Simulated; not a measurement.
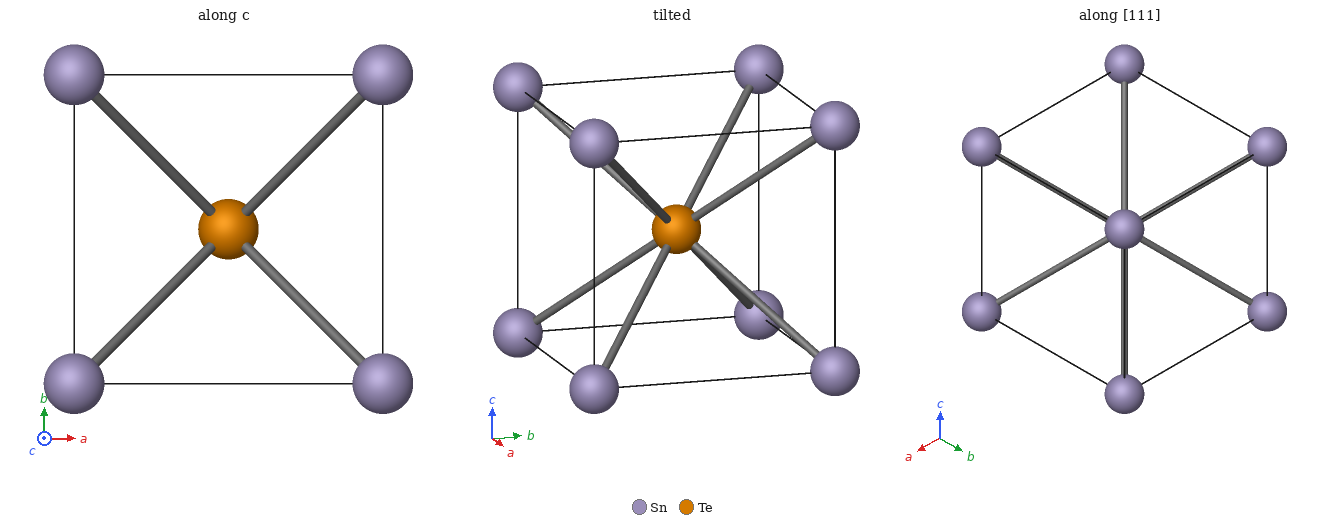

The image is a ball-and-stick drawing of a crystal, viewed along the c axis, slightly off an axis and along [111]. One conventional unit cell is framed, with atoms on its boundary repeated.

Bonds shown: Sn–Te up to 3.60 Å (cut-off distances).

> Formula?

SnTe. The cell holds 1 Sn, 1 Te, counting shared atoms by their share.

> Give the crystal system and centring.

Primitive cubic.

> What is the Hermann-Mauguin symbol of the space group?

Pm-3m (No. 221), with Sn on 1a and Te on 1b.

> Which textbook structure type do you recognise?

Caesium chloride (CsCl, B2) type.

> What lies around Te?

Each Te has eight Sn in a cubic arrangement.

It goes back to a structure listed in the Materials Project. The cell was then strained or its atoms displaced on purpose. A calculation with the program used it as input.

The PBE single point behind this (2 atoms in its input) needed 9.3 s of wall time on one thread (processor not recorded). The program was a development build.
